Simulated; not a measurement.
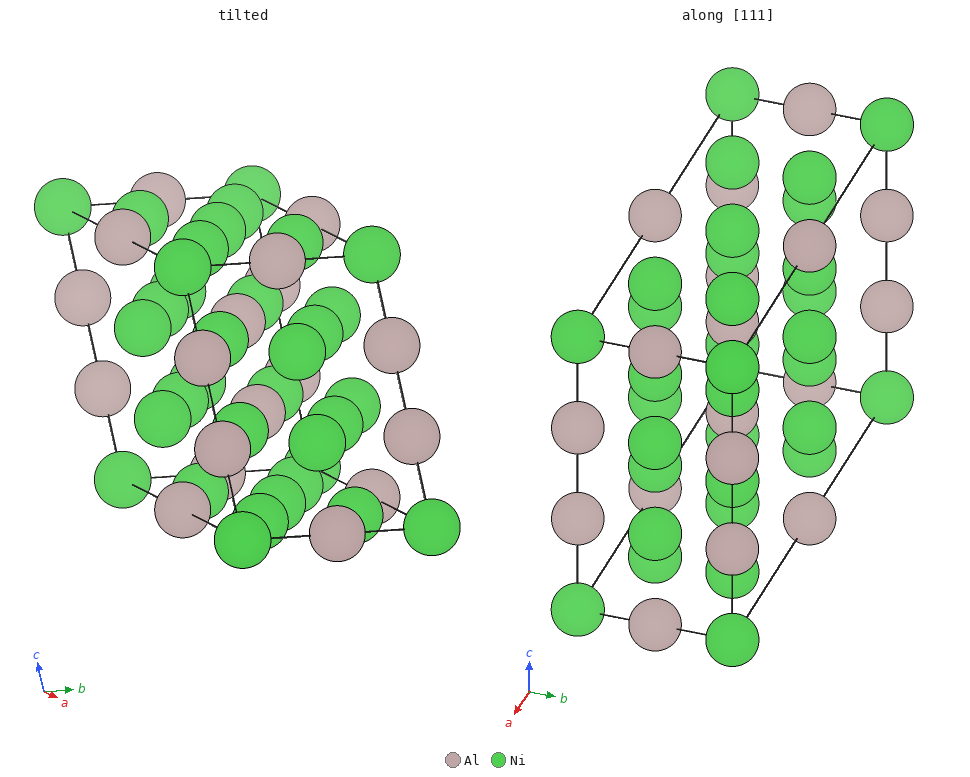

The crystal in a spheres-only representation, seen slightly off an axis and along [111]. One conventional unit cell is framed, with atoms on its boundary repeated.

Notes on the structure:

- Formula: AlNi₃.
- Space group C2/m (No. 12), lattice base-centred monoclinic.
- Content of the cell: 6 Al, 18 Ni (Z = 6).
- Al takes two kinds of site: 4i with eleven Ni and one Al in a cuboctahedral arrangement; 2b with twelve Ni in a cuboctahedral arrangement.

Provenance: a structure based on an entry of the Materials Project. Earlier steps of the study, as a rule a relaxation of our own, may have changed the cell and positions, so they can lie some per cent off the listed ones. It was set up as input for a calculation with the program.

Cost: the PBE cell relaxation behind this was stopped at its time limit after 44 min of wall time on 4 threads of Intel Xeon at 2.5 GHz (Skylake/Cascade Lake). Shared host; development build.
